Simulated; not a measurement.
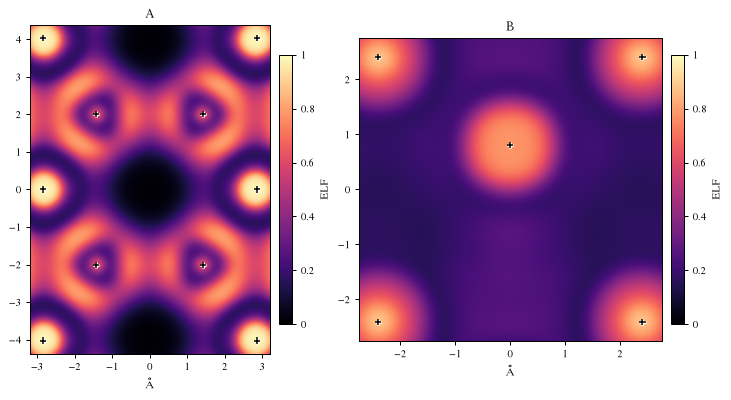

The ELF of 2 systems, each on a plane through atoms (crosses mark nuclei in the plane).

Theory: DFT, PBE, PAW with the program's default frozen-core files, scalar-relativistic.

System 1: AgRh, the (110) plane of the conventional cell. Space group P-6m2; a structure from a database of computed crystals, not necessarily the ambient phase; computed pressure about −2 GPa in this cell; spin-polarised.

```
CELL_PARAMETERS angstrom
2.77759 0.00000 0.00000
-1.38879 2.40546 0.00000
0.00000 0.00000 4.80860
ATOMIC_POSITIONS crystal
Ag 0.00000 0.00000 0.50000
Rh 0.66667 0.33333 0.00000
```

System 2: CoSi$_{2}$, the (110) plane of the conventional cell. Space group Fm-3m; computed pressure about −20 GPa in this cell; computed without spin polarisation.

### Match each panel to its system.

Panel A is system 2, CoSi$_{2}$: the plane holds Co and Si. Co–Si (2.46 Å): the ELF peaks at about 0.80 in the valence shell of Si, 0.9 Å from its nucleus, and is about 0.55 at the midpoint. Panel B is system 1, AgRh: the plane holds Ag and Rh. Ag–Rh (2.89 Å): the ELF is about 0.20 at the midpoint (no shared electron pair shows on this line).

Run times: of two timed runs behind this (inputs of 2 to 3 atoms), the shorter took 1.8 s of wall time and the longer 26 s, on 1 to 2 threads of Arm Neoverse V1. Launch command of the longer: `dft run input.yaml --threads 1 --pin off --max-ram 3072MiB --backend cpu --events-out ev --progress --plain --runs-dir out`. The hosts were shared with other jobs. The program was a development build.
